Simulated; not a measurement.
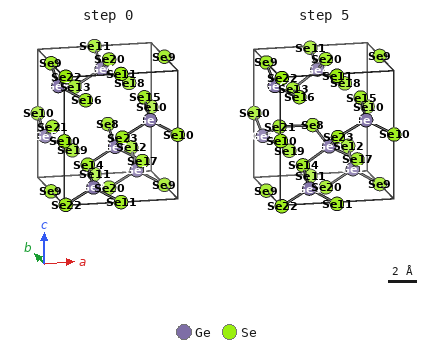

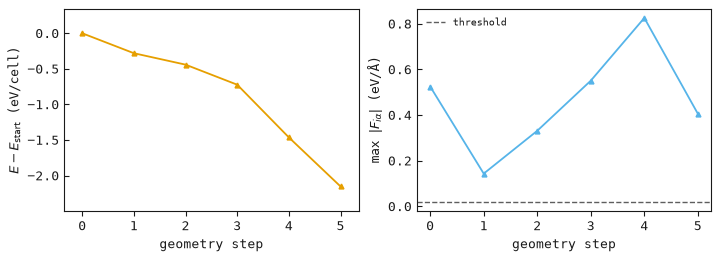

First and last geometry of a relaxation of a defect cell of composition Ge7Se16, with the history of the run. A ball-and-stick model of the cell of the calculation (origin shifted), seen slightly off an axis.

Case: Ge vacancy, atoms relaxed.

Level of theory: DFT PBE, scalar-relativistic, plane waves, PAW. Settings: plane-wave cutoff 420 eV; k-point mesh 4 × 4 × 2; occupations gaussian; smearing width 0.05 eV; no spin polarisation; atoms relaxed in a fixed cell; force threshold 0.02 eV/Å; at most 50 steps.

### Read the history and describe the run.

The run was cut off at its time limit before the relaxation converged, so the last structure is only a point on the way. After 5 geometry steps the energy has fallen by 2.153 eV per cell of the calculation. Largest force component: 0.53 eV/Å at the start, 0.41 eV/Å at the end. The largest moves, 0.83 Å, are those of Se8, Se13, Se16 and Se21. Se8 goes along −a. By element the largest moves are Se 0.83 Å, Ge 0.14 Å. The cell stays as it was. Among the contacts that change: Se13–Se16 4.146 → 2.484 Å, Se13–Se21 3.805 → 3.044 Å, Ge4–Se13 2.402 → 2.458 Å, Ge4–Se18 2.402 → 2.435 Å. New near contacts form: Se13–Se16 (4.15 → 2.48 Å), Se8–Se21 (4.15 → 2.48 Å). Bond angles that change, for instance: Se16–Ge6–Se22 104.8° → 119.1°, Se9–Ge6–Se16 104.8° → 92.6°, Se15–Ge6–Se22 104.8° → 100.5°. The run took 7.4 min on 4 threads of Arm Neoverse V1, on a shared host, peak memory 3.4 GiB.

```
step  E − E(0), meV/atom  largest force component, eV/Å
   0                0.00                         0.5251
   1              -12.20                         0.1435
   2              -19.18                         0.3311
   3              -31.44                         0.5508
   4              -63.65                         0.8256
   5              -93.61                         0.4058
```
